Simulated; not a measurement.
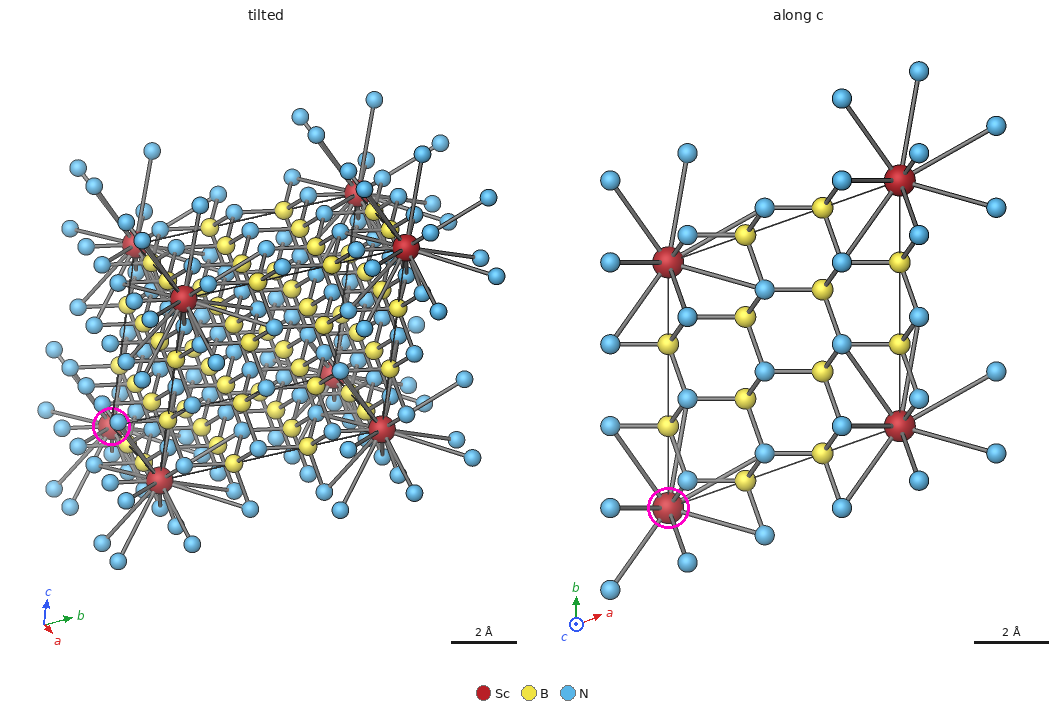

Ball-and-stick representation of a periodic structure, projected slightly off an axis and along the c axis. Lines trace the edges of the simulation cell. Atoms outside the box are added where they are bonded to one inside.

The composition is ScB26N27.

### What are the neighbours of B?

Four N in a tetrahedral arrangement at about 1.6 Å.

### What kind of network do the bonds form?

The bonds build a three-dimensional framework.

Starting structure: a structure as deposited in the Crystallography Open Database, repeated into a supercell with a point defect put in. Earlier steps of the study may have refined or changed the cell and positions. It went into a calculation with the program.

At this level of theory the cell isn't at rest (compressed, at 28 GPa and force components up to 12.1 eV/Å), so its distances can differ from those at equilibrium, the more so the softer the solid.

Timing: the run behind this (54 atoms in its input) took 46 s of wall time on one thread of Arm Neoverse V1, with a peak memory of 0.71 GiB. The host was shared, so the time is rough. The program was a development build.
